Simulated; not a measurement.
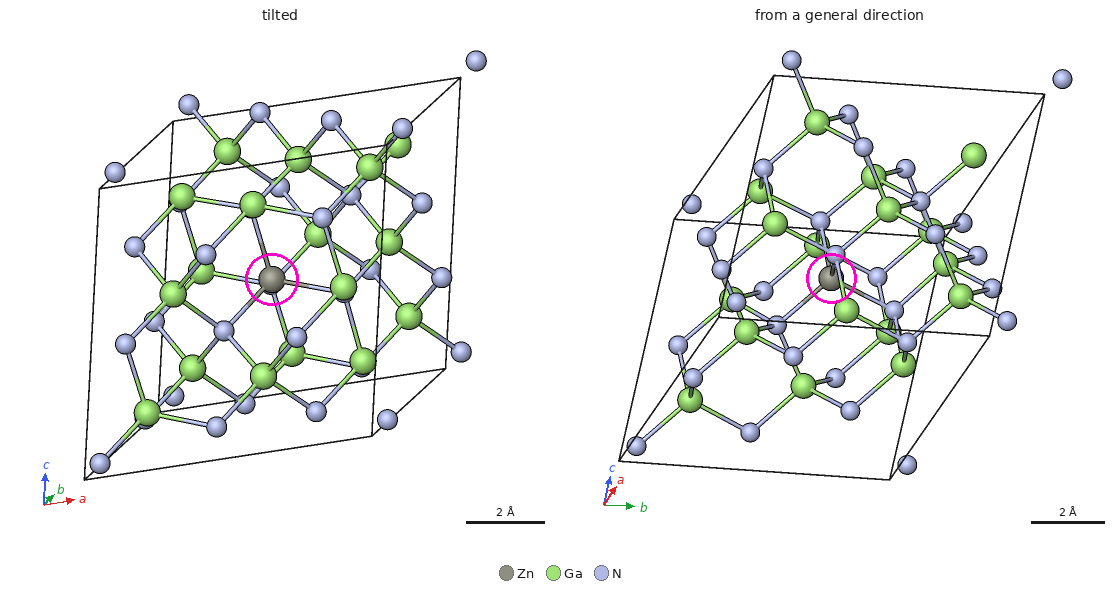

Structure drawing (ball-and-stick), viewed slightly off an axis and from a general direction. The frame is the supercell; atoms at its boundary are shown with their periodic copies. The host is GaN, in a cell of 36 sites, and the cell is neutral. A ring marks the defect's site.

**What imperfection does the supercell contain?**

Zinc on a gallium site (a substitutional impurity). It is bonded to four N in a tetrahedral arrangement at about 2.0 Å.

Level of theory and settings: DFT PBEsol, scalar-relativistic, plane waves, PAW, a basis cut at 420 eV, a 2×2×2 k-point grid, Gaussian smearing of 0.01 eV, collinear spins.

**Does the defect leave unpaired spin?**

Yes, a net moment of 1.0 μB per cell in this solution.

The atoms were relaxed in the host's cell with DFT PBEsol, scalar-relativistic, plane waves, PAW.

The PBEsol relaxation behind this (36 atoms in its input) took 8.6 min of wall time on 4 threads of AMD EPYC (Zen 3), with a peak memory of 1.9 GiB. The machine was shared, so the time is rough. The program was a development build.
